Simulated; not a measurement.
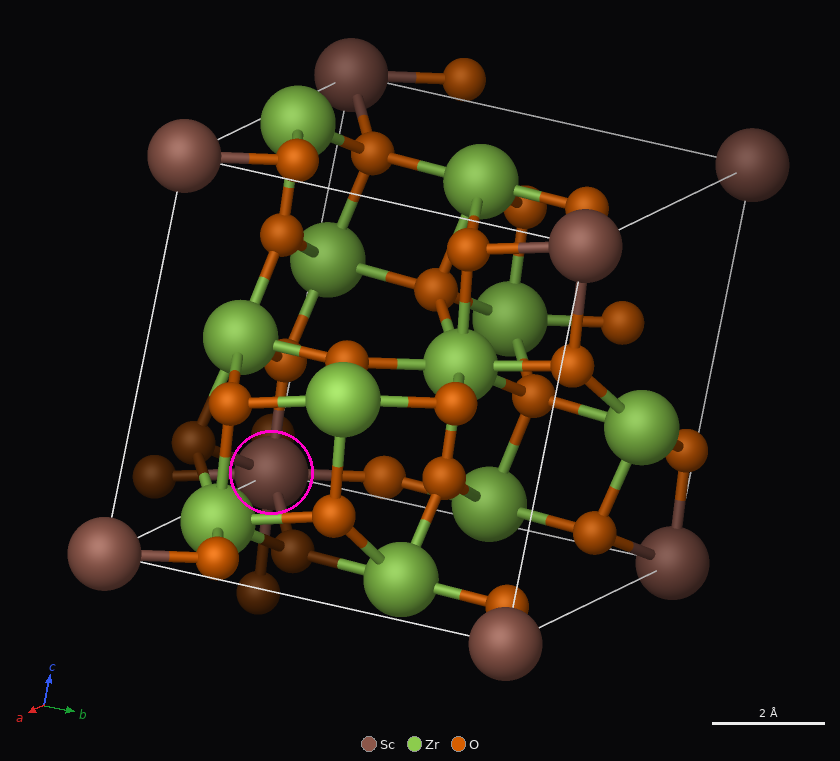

Shown here is a ball-and-stick view of the crystal, taken slightly off an axis. The parallelepiped is the simulation cell. The neighbours of the ringed atom that lie outside the box are added in fainter colours.

Cell dimensions are a = 6.817 Å, b = 7.376 Å, c = 7.376 Å, α = 90.58°, β = 116.25°, γ = 116.25°.

Contacts drawn as bonds: O–Sc up to 3.07 Å, O–Zr up to 2.65 Å (cut-off distances).

The composition is Zr7ScO16.

> What is Zr bonded to?

Each Zr has seven O at about 2.0 to 2.3 Å. Some metal-metal contacts may not be counted.

> Identify the circled atom and its coordination.

It is the only scandium atom in the cell, bonded to seven O at about 2.1 to 2.3 Å.

> What kind of network do the bonds form?

The bonds build a three-dimensional framework.

The initial geometry was a structure listed in the Materials Project, repeated into a supercell with a point defect put in. The atoms were relaxed in a fixed cell with DFT PBE, scalar-relativistic, plane waves, PAW.

The PBE relaxation behind this (24 atoms in its input) needed 14 s of wall time on 8 threads of Arm Neoverse V2, with a peak memory of 0.97 GiB. The host was shared with other jobs. The program was a development build.
